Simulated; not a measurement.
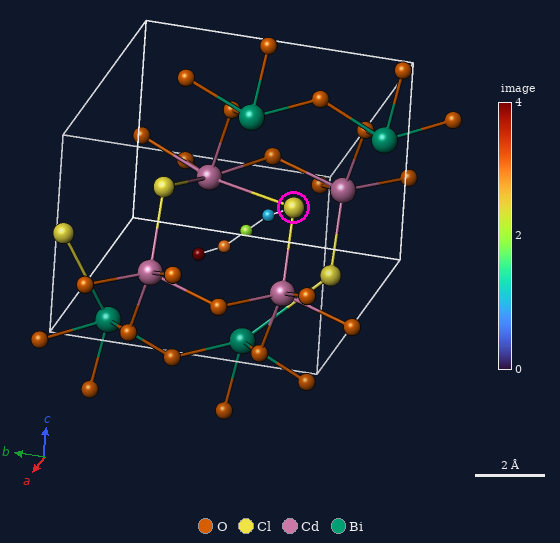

NEB run on a defect cell of composition Cd₄Bi₄Cl₃O₈ with a Cl vacancy (19 atoms in the cell). Images are numbered from 0 (start) to 4 (end). The start is drawn whole; smaller spheres mark the moving atoms (Cl) in the later images, joined by lines and coloured by the number of the image. A ball-and-stick model of the simulation cell (origin moved), seen from a free direction. The moving atom is ringed, with any periodic copies. Bonds to atoms that aren't drawn are left out.

Theory: DFT, PAW plane waves, PBE. Run with plane-wave cutoff 420 eV; k-point mesh 2 × 2 × 3; Gaussian smearing 0.1 eV; 3 movable images; climbing image; force threshold 0.05 eV/Å; iteration limit 40.

Describe the path and its energy.

It is a vacancy jump: a nearby atom moves into the empty site and leaves its own site empty. A Cl atom travels furthest, 3.53 Å from end to end, along [3 2 −1], on a path that bends up to 0.13 Å away from the straight line. At the highest image its nearest neighbour (Cd) is 2.46 Å away, against 2.54 Å at the start, and the surrounding atoms stand up to 0.28 Å off the mean of their end positions. The barrier is about 0.66 eV in both directions, with image 2 at the top; the ends have the same energy. The band is converged.

Limits of the set-up: the cell has an odd number of electrons but was run without spin polarisation; the k-point mesh may be coarse for a cell with partly filled bands; the periodic images lie only 6.0 Å apart, so the values are limited by the cell's size.

Cost: 5.2 min on 4 threads of Arm Neoverse V2, on a shared host, peak memory 2 GiB.
